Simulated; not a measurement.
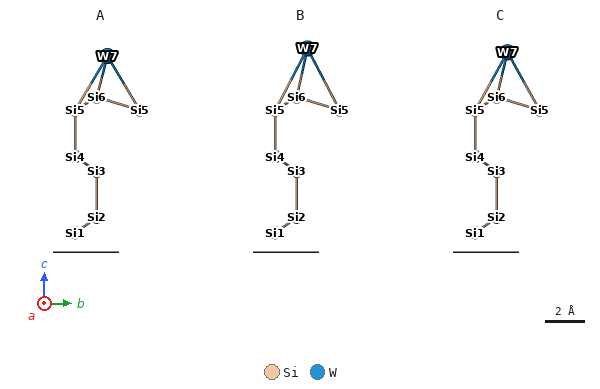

3 geometries from one constrained relaxation of a slab of composition Si$_{6}$W (cut from the P6_3/mmc phase), in shuffled order. A ball-and-stick model of the 2 × 1 repeat of the cell, outlined in the plane, without the vacuum, seen along the a axis.

Case: W over the place (2/6, 1/6) of the surface cell, its height relaxed. The slab is the (0 0 1) face of Si with W on it. 6 atoms are held fixed.

These are results of DFT PBEsol, scalar-relativistic, plane waves, PAW, not measurements. Settings: plane-wave cutoff 420 eV; k-point mesh 9 × 9 × 1; occupations gaussian; smearing width 0.05 eV; collinear spin; dipole correction; atoms relaxed in a fixed cell; force threshold 0.02 eV/Å; at most 25 steps.

> Put them in the order of the run, from the start to the converged end.

B, C, A. They are steps 0, 1, 3, at +0.373 eV per cell of the calculation, +0.114 eV per cell of the calculation relative to the last. The atom that moves furthest is W7 (0.39 Å along the normal (−c)). Si stays in place. The lattice vectors keep their values. Some distances before and after: Si6–W7 2.733 → 2.381 Å, Si5–W7 3.703 → 3.375 Å. Bond angles that change, for instance: Si5–Si6–W7 130.7° → 134.5°, Si5–Si6–W7 94.2° → 92.0°. The energy falls by 0.373 eV per cell of the calculation in 2 accepted moves (3 points after the start). The largest force component left free by the constraints goes from 1.5 to 0.0066 eV/Å. 1 step only repeated the SCF at the same geometry. Cost: 3.2 min on 1 thread of Arm Neoverse V2, with other jobs on the host, peak memory 0.76 GiB.

Limits of the set-up: the periodic images lie only 3.8 Å apart, so the values are limited by the cell's size.
